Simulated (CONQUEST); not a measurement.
# Single-point calculation, with input and output: TiSi$_{2}$

TiSi$_{2}$ (P1, 12 atoms in the cell), computed with Kohn-Sham DFT of a periodic cell, PBEsol, PseudoDojo NC PBEsol, no spin polarisation (CONQUEST 1.3).

The structure derives from a Materials Project entry. It belongs to a series of runs on one base structure; here: atoms moved at random by about 0.05 A.

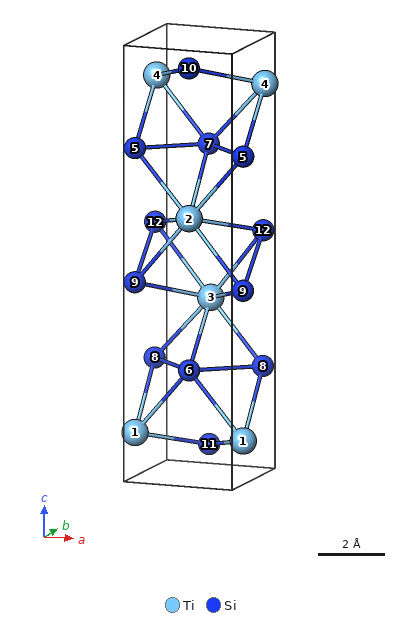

The structure as given in the input (ball-and-stick view of the cell of the calculation, seen slightly off an axis; atoms are numbered from 1 in the order of the input).

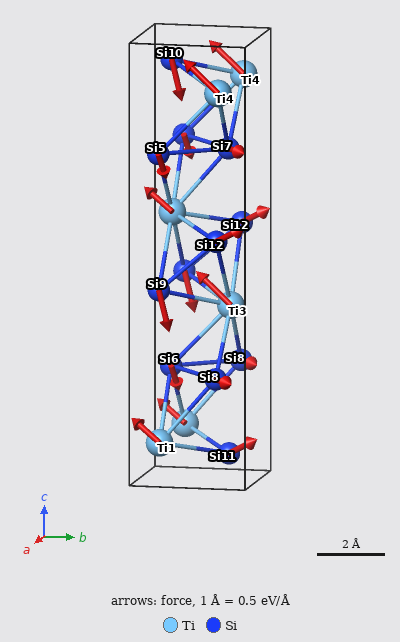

Forces on the atoms as red arrows (ball-and-stick view of the cell of the calculation, seen slightly off an axis; atoms are numbered from 1 in the order of the input). The largest act on Ti3, Ti4 (0.74 eV/Å); Si9, Si10 (0.67 eV/Å); Ti1, Ti2 (0.64 eV/Å); Si11, Si12 (0.63 eV/Å), among others. The geometry is not a stationary point of this energy.

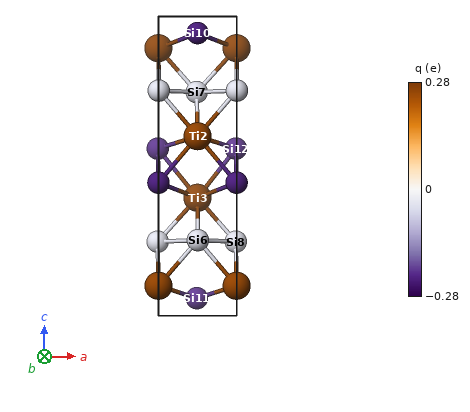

Mulliken charges, as the colour of each atom (ball-and-stick view of the cell of the calculation, along the b axis; atoms are numbered from 1 in the order of the input). By element: Ti +0.25 to +0.27 and Si −0.23 to −0.04 e.

The input that produced these results follows, with the program's output.

**Input file**
```
IO.Title TiSi2
IO.Coordinates coords.dat
IO.FractionalAtomicCoords T
IO.Iprint 2
IO.Iprint_init 1
General.NumberOfSpecies 2
General.PseudopotentialType hamann
AtomMove.TypeOfRun static
AtomMove.FullStress T
Grid.GridCutoff 150
DM.SolutionMethod diagon
Diag.MPMesh T
Diag.GammaCentred T
Diag.MPMeshX 8
Diag.MPMeshY 8
Diag.MPMeshZ 2
Diag.kT 0.00183747
minE.SCTolerance 1e-6
SC.MaxIters 100
IO.AtomChargeOutput T
SC.KerkerPreCondition T
SC.KerkerFactor 0.3
SC.LinearMixingFactor 0.3
%block ChemicalSpeciesLabel
1 47.880 Ti
2 28.090 Si
%endblock
```

Launch command:
```bash
OMP_NUM_THREADS=1 Conquest
```

**Log**
```
Simulation cell dimensions:     6.6711 a0 x     6.7372 a0 x    25.5464 a0

      Atomic coordinates (a0)
         Atom         X         Y         Z  Species
            1    0.0027    1.7580    2.5506        1
            2    3.3383    1.7580   15.3238        1
            3    3.3310    5.1627   10.0658        1
            4    6.6665    5.1627   22.8390        1
            5    0.0260    1.6882   19.2192        2
            6    3.3615    1.6882    6.4460        2
            7    3.2664    5.0100   19.0926        2
            8    6.6020    5.0100    6.3194        2
            9    0.0026    1.7168   11.3554        2
           10    3.3382    1.7168   24.1286        2
           11    3.2792    5.0467    1.4919        2
           12    6.6148    5.0467   14.2651        2

         Monkhorst-Pack mesh:   8 x   8 x   2 gamma-centred
        This calculation includes non-local pseudopotentials,
         with a maximum core radius of      8.22691935

    Job title: TiSi2
    Job to be run: static calculation

    Ground state search:
      Support functions represented with PAO basis
      1:1 PAO to SF mapping
      Non-spin-polarised electrons
      Solving for the K matrix using diagonalisation
      Using Fermi-Dirac smearing

    Integration grid size:     40 x   40 x  144

    Integration grid spacing:  0.167 a0 x 0.168 a0 x 0.177 a0

    Number of species:  2
    --------------------------------------------------------
    |   #  mass (au)  Charge (e)  SF Rad (a0)  NSF  Label  |
    --------------------------------------------------------
    |   1     47.880      12.000        8.515   19  Ti     |
    |   2     28.090       4.000        7.274   13  Si     |
    --------------------------------------------------------
          SCF tolerance:                 0.00000100
          SCF iterations:               100

    LibXC version:  6. 2. 2
    Using the GGA functional Perdew, Burke & Ernzerhof SOL
    Using the GGA functional Perdew, Burke & Ernzerhof SOL

           radial cut-off to be used is taken to be max PAO cut-off radius for this species:    8.226919

           greatest ang. mom. for making density from PAOs:  2

           radial cut-off to be used is taken to be max PAO cut-off radius for this species:    7.035999

           greatest ang. mom. for making density from PAOs:  2
    Minimum blocs/proc is     3600. Maximum blocs/proc is     3600
    set_atom_dens: In set_atomic_density, electrons :      80.000000000000
 matrix_size & matrix_size_padH =          180         180

    Screened ion int: energy:    -203.654521751137 Ha

    new_SC_potl: Starting.  Tolerance:  0.10000E-05

    PulayMixSC: Starting Pulay mixing, A_up =  0.300 A_dn =  0.300
    PulayMixSC: Spin non-polarised calculation.
    PulayMixSC: with Kerker preconditioning, q0 =  0.300
          Harris-Foulkes Energy            :      -271.282503651499098 Ha
          GroundState Energy (E-(1/2)TS)   :      -271.282973624831754 Ha
          Free Energy (E-TS)               :      -271.283443598164467 Ha
          DFT Total Energy                 :      -271.239985036994881 Ha
          Total number of electrons        :        80.000000000000597
    PulayMixSC: Pulay iteration     1 residual:              0.14226E-02
          Harris-Foulkes Energy            :      -271.277169965405221 Ha
          GroundState Energy (E-(1/2)TS)   :      -271.277641890148857 Ha
          Free Energy (E-TS)               :      -271.278113814892492 Ha
          DFT Total Energy                 :      -271.244054918586585 Ha
          Total number of electrons        :        80.000044103610946
    PulayMixSC: Pulay iteration     2 residual:              0.11476E-02
          Harris-Foulkes Energy            :      -271.265427373429134 Ha
          GroundState Energy (E-(1/2)TS)   :      -271.265905076403214 Ha
          Free Energy (E-TS)               :      -271.266382779377238 Ha
          DFT Total Energy                 :      -271.252968015501892 Ha
          Total number of electrons        :        80.000177904680044
    PulayMixSC: Pulay iteration     3 residual:              0.41977E-03
          Harris-Foulkes Energy            :      -271.262602142888909 Ha
          GroundState Energy (E-(1/2)TS)   :      -271.263070913997581 Ha
          Free Energy (E-TS)               :      -271.263539685106196 Ha
          DFT Total Energy                 :      -271.260652727763102 Ha
          Total number of electrons        :        80.000164747740854
    PulayMixSC: Pulay iteration     4 residual:              0.19482E-03
          Harris-Foulkes Energy            :      -271.262129831880657 Ha
          GroundState Energy (E-(1/2)TS)   :      -271.262599860206365 Ha
          Free Energy (E-TS)               :      -271.263069888532016 Ha
          DFT Total Energy                 :      -271.261204651159233 Ha
          Total number of electrons        :        80.000143858812237
    PulayMixSC: Pulay iteration     5 residual:              0.11715E-03
          Harris-Foulkes Energy            :      -271.262037614988230 Ha
          GroundState Energy (E-(1/2)TS)   :      -271.262505243967610 Ha
          Free Energy (E-TS)               :      -271.262972872946932 Ha
          DFT Total Energy                 :      -271.261801632408549 Ha
          Total number of electrons        :        80.000139590187942
    PulayMixSC: Pulay iteration     6 residual:              0.50473E-04
          Harris-Foulkes Energy            :      -271.262003570413128 Ha
          GroundState Energy (E-(1/2)TS)   :      -271.262470717469512 Ha
          Free Energy (E-TS)               :      -271.262937864525895 Ha
          DFT Total Energy                 :      -271.261910967060885 Ha
          Total number of electrons        :        80.000144810704455
    PulayMixSC: Pulay iteration     7 residual:              0.28034E-04
          Harris-Foulkes Energy            :      -271.261990239231181 Ha
          GroundState Energy (E-(1/2)TS)   :      -271.262457140999629 Ha
          Free Energy (E-TS)               :      -271.262924042768134 Ha
          DFT Total Energy                 :      -271.261957346469899 Ha
          Total number of electrons        :        80.000146836207293
    PulayMixSC: Pulay iteration     8 residual:              0.16923E-04
          Harris-Foulkes Energy            :      -271.261984866966372 Ha
          GroundState Energy (E-(1/2)TS)   :      -271.262451631203078 Ha
          Free Energy (E-TS)               :      -271.262918395439726 Ha
          DFT Total Energy                 :      -271.261976025274635 Ha
          Total number of electrons        :        80.000146786759075
    PulayMixSC: Pulay iteration     9 residual:              0.10726E-04
          Harris-Foulkes Energy            :      -271.261982972449914 Ha
          GroundState Energy (E-(1/2)TS)   :      -271.262449518567792 Ha
          Free Energy (E-TS)               :      -271.262916064685612 Ha
          DFT Total Energy                 :      -271.261981786379806 Ha
          Total number of electrons        :        80.000145572606513
    PulayMixSC: Pulay iteration    10 residual:              0.57918E-05
          Harris-Foulkes Energy            :      -271.261983313742803 Ha
          GroundState Energy (E-(1/2)TS)   :      -271.262449805204312 Ha
          Free Energy (E-TS)               :      -271.262916296665821 Ha
          DFT Total Energy                 :      -271.261982648094886 Ha
          Total number of electrons        :        80.000145264053998
    PulayMixSC: Pulay iteration    11 residual:              0.45821E-05
          Harris-Foulkes Energy            :      -271.261982814349835 Ha
          GroundState Energy (E-(1/2)TS)   :      -271.262449268907403 Ha
          Free Energy (E-TS)               :      -271.262915723465028 Ha
          DFT Total Energy                 :      -271.261982592309437 Ha
          Total number of electrons        :        80.000147002943919
    PulayMixSC: Pulay iteration    12 residual:              0.24718E-05
          Harris-Foulkes Energy            :      -271.261982296050974 Ha
          GroundState Energy (E-(1/2)TS)   :      -271.262448764325427 Ha
          Free Energy (E-TS)               :      -271.262915232599880 Ha
          DFT Total Energy                 :      -271.261982269301257 Ha
          Total number of electrons        :        80.000146885288729
    PulayMixSC: Pulay iteration    13 residual:              0.93285E-06
    PulayMixSC: Reached SCF tolerance of  0.93285E-06 after     13 iterations
      | Number of electrons      =        80.000147
      |* band energy as 2Tr[K.H] =       -73.151926625017538 Ha
      |  screened ion-ion energy =      -203.654521751136571 Ha
      |  Ha correction           =         0.515189755660615 Ha
      |  XC correction           =         5.029294505531959 Ha
      | GS Energy as E-(1/2)TS   =      -271.262448764325427 Ha
      | Free Energy as E-TS      =      -271.262915232599880 Ha
      |* Harris-Foulkes energy   =      -271.261982296050974 Ha
      |* DFT total energy        =      -271.261982269301257 Ha
      |  estimated accuracy      =        -0.000000026749717 Ha

    force: Forces on atoms (Ha/a0)
    force:  Atom   X              Y              Z
    force:     1  -0.0049489288  -0.0095756503   0.0062415058
    force:     2  -0.0049489288  -0.0095756503   0.0062415058
    force:     3  -0.0015741891  -0.0108035361   0.0094331373
    force:     4  -0.0015741891  -0.0108035361   0.0094331373
    force:     5  -0.0054142520   0.0012596022  -0.0083489014
    force:     6  -0.0054142520   0.0012596022  -0.0083489014
    force:     7   0.0069828890   0.0063207022  -0.0002050097
    force:     8   0.0069828890   0.0063207022  -0.0002050097
    force:     9  -0.0004483212   0.0030153444  -0.0125863874
    force:    10  -0.0004483212   0.0030153444  -0.0125863874
    force:    11   0.0053150747   0.0096674839   0.0054732931
    force:    12   0.0053150747   0.0096674839   0.0054732931

    force: Maximum force :        0.01258639(Ha/a0) on atom        10 in z direction
    force: Force Residual:        0.01205582 Ha/a0
    force: Total stress:         -0.15713353    -0.13847245     0.24799862 GPa
                            -0.13847245    -1.79577954    -0.03200449
                             0.24799862    -0.03200449    -0.94699499
    force: Average pressure:      0.96663602 GPa

    force: Finished force
    get_E_and_F: Change in energy during last step of electronic optimisation:  0.51830E-06

    BIBLIOGRAPHY: Please consider citing the following references in the conquest.bib file

    CONQUEST:         Bowler2002pt, Miyazaki2004, Nakata2020
    Basis:            Bowler2019
    DM:               Bowler:2006xr
    Pseudopotentials: Hamann2013, Bowler2019
    XC references from LibXC:
```

**File coords.dat**
```
    6.6711301569     0.0000000000     0.0000000000
    0.0000000000     6.7372023899     0.0000000000
    0.0000000000     0.0000000000    25.5463818008
12
  0.0004060000   0.2609320000   0.0998410000 1 T T T
  0.5004060000   0.2609320000   0.5998410000 1 T T T
  0.4993085000   0.7662920000   0.3940215000 1 T T T
  0.9993085000   0.7662920000   0.8940215000 1 T T T
  0.0038900000   0.2505730000   0.7523250000 2 T T T
  0.5038900000   0.2505730000   0.2523250000 2 T T T
  0.4896375000   0.7436270000   0.7473695000 2 T T T
  0.9896375000   0.7436270000   0.2473695000 2 T T T
  0.0003875000   0.2548310000   0.4445025000 2 T T T
  0.5003875000   0.2548310000   0.9445025000 2 T T T
  0.4915495000   0.7490760000   0.0583995000 2 T T T
  0.9915495000   0.7490760000   0.5583995000 2 T T T
```

**Results in brief**

| quantity | value |
| --- | --- |
| outcome | converged |
| space group (tolerance 0.01 Å) | P1 (1) |
| electrons treated | 80 |
| free energy | −7381.4400 eV |
| Fermi energy | −6.373 eV |
| gap on the k-point mesh | none (metallic) |
| pressure | 0.97 GPa |
| largest force (length of the vector) | 0.742 eV/Å |
| hardware | 1 thread of Intel Xeon (Granite Rapids), 32 GiB of memory available, shared host |
| wall time | 5.7 min |
| peak memory | 2.8 GiB |
